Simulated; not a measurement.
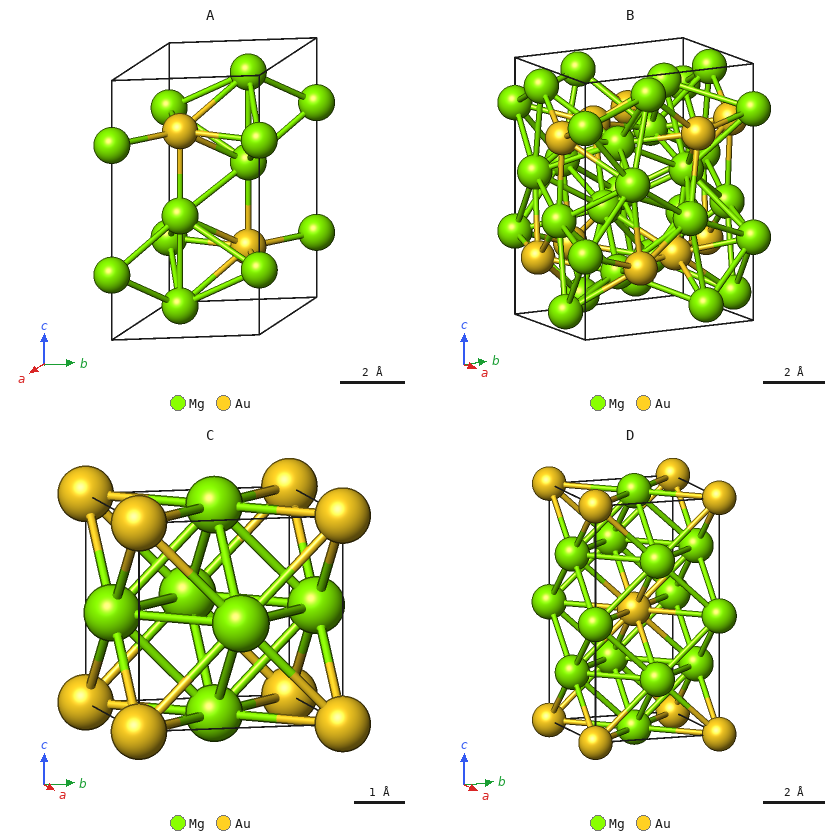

Four structures of Mg3Au, each relaxed to rest (conventional cells in solid outline, small ones repeated, each panel with its own scale). Method: DFT PBE, scalar-relativistic, plane waves, PAW, without spin polarisation.

> Give the type and space group of each panel.

A: 8 atoms a cell on a primitive hexagonal lattice, P6_3/mmc; B: 24 atoms a cell on a primitive hexagonal lattice, P6_3cm; C: Cu₃Au (L1₂) type, Pm-3m; D: 8 atoms a cell on a body-centred tetragonal lattice, I4/mmm.

> Rank them by energy, lowest first.

B, then A (+19 meV/atom), C (+77 meV/atom) and D (+92 meV/atom), energies at zero smearing.

> Collect the results in a table.

| panel | structure | E − E(lowest) (meV/atom) | volume (Å³/atom) | gap (eV) |
| --- | --- | --- | --- | --- |
| B | P6_3cm | 0 | 20.4 | metal |
| A | P6_3/mmc | 19 | 20.5 | metal |
| C | Pm-3m | 77 | 19.4 | metal |
| D | I4/mmm | 92 | 19.3 | metal |

Some of these may be structure types tried for this composition rather than known phases, and the most stable form need not be among them. Gaps are taken on the k-mesh, the band path or extra points of each run.

Timing: 4 timed runs behind this (PBE cell relaxation; inputs of 4 to 24 atoms) needed 29 s to 5.9 min of wall time each, on 1 to 4 threads of Arm Neoverse V2 or Intel Xeon Platinum 8259CL (Skylake/Cascade Lake). The hosts were shared, so the times are rough. The program was a development build.
